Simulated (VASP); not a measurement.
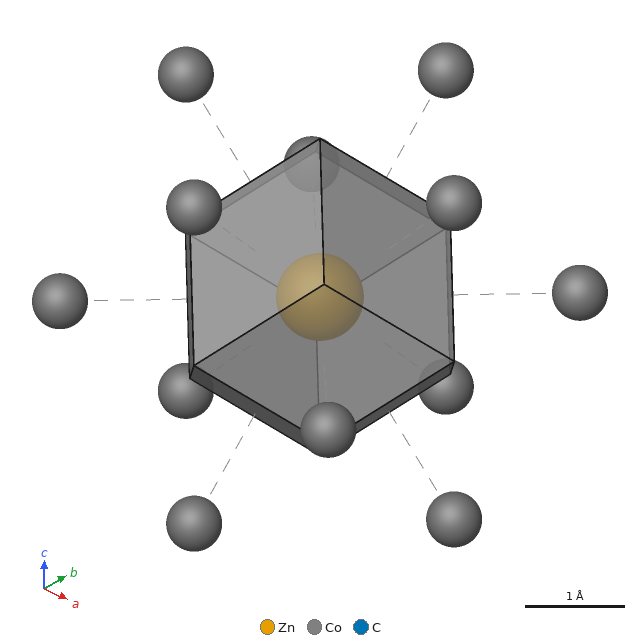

The polyhedron is the computed Voronoi (Dirichlet) cell of the central atom: each face lies in the plane that bisects the line to a neighbour. Central atom: Zn (1a) in ZnCo3C; faces take the colour of the neighbour behind them. Source: a cell listed in the Materials Project, as set up for an electronic-structure calculation.

ZnCo3C, space group Pm-3m (No. 221), a = 3.727 Å, b = 3.727 Å, c = 3.727 Å, α = 90.00°, β = 90.00°, γ = 90.00°

```
site  Wyckoff       x       y       z
  Zn       1a  0.0000  0.0000  0.0000
  Co       3c  0.5000  0.0000  0.5000
   C       1b  0.5000  0.5000  0.5000
```

What is the volume of this Voronoi cell?

12.9 Å³, against a mean of 10.4 Å³ per atom in this structure.

Give the Voronoi index ⟨n3,n4,n5,n6,…⟩ (numbers of faces with 3, 4, 5, 6 … edges).

12 faces, index ⟨0,12,0,0⟩: a rhombic dodecahedron, as in the face-centred cubic structure.

Tabulate the neighbours by distance and solid angle.

```
neighbour  faces  distance (Å)  solid angle (% of sphere)
       Co     12          2.64                      100.0
```

Time and hardware: the PBE single point behind this (5 atoms in its input) took 49 s (wall time) on one MPI rank of Intel Xeon Platinum 8559C (Emerald Rapids). The command was `mpirun -np 1 vasp_std > vasp.out`. The host was shared with other jobs.
